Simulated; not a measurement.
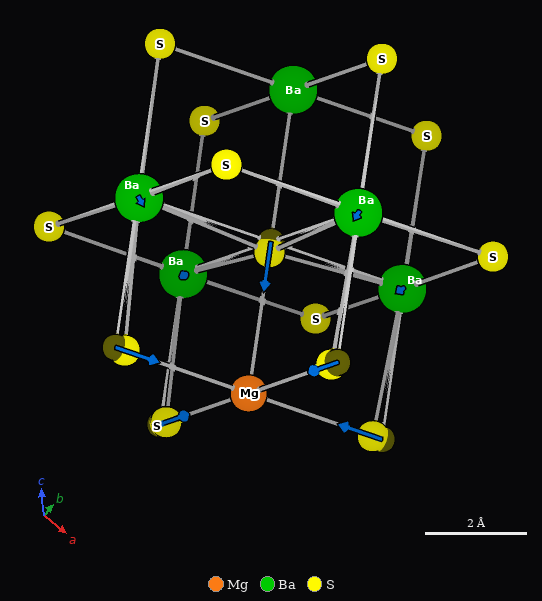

This is a relaxation of a defect cell of composition Ba₁₅MgS₁₆. The starting structure is drawn faded, the final one solid; blue arrows show the displacements, 5 times their true length.

A ball-and-stick model of the atoms within 5.0 Å of the atom that moves most (axes of the cell of the calculation (origin shifted)), seen slightly off an axis.

Case: Mg on a Ba site (a), charge +0, atoms relaxed at the host's cell.

These are results of DFT PBE, scalar-relativistic, plane waves, PAW, not measurements. (plane-wave cutoff 420 eV; k-point mesh 2 × 2 × 2; occupations gaussian; smearing width 0.01 eV; mesh shifted by (0.5, 0.5, 0.5); no spin polarisation; atoms relaxed in a fixed cell; force threshold 0.025 eV/Å; at most 45 steps)

### Which element moves most?

Sulfur: up to 0.22 Å, against 0.06 Å for barium.

### What happened in the run?

The largest moves, 0.22 Å, are those of S atoms. By element the largest moves are S 0.22 Å, Ba 0.06 Å. Mg stays in place. The lattice vectors keep their values. Some distances before and after: Ba–S 3.214 → 3.436 Å, Mg–S 3.214 → 2.992 Å, Ba–S 3.214 → 3.255 Å, Ba–S 3.214 → 3.179 Å. Bond angles that change, for instance: Ba–S–Ba 180.0° → 173.4°, Ba–S–Ba 90.0° → 86.7°. After 3 geometry steps the energy has fallen by 0.379 eV per cell of the calculation. Largest force component: 0.51 eV/Å at the start, 0.0045 eV/Å at the end.

Run time: the PBE relaxation behind this (32 atoms in its input) needed 40 s of wall time on 4 threads of Intel Xeon Platinum 8375C (Ice Lake), with a peak memory of 2.2 GiB. Command: `dft run input.yaml --threads 4 --pin off --max-ram 6144MiB --backend cpu --events-out ev --progress --plain --runs-dir out`. The machine was shared, and the program was a development build.
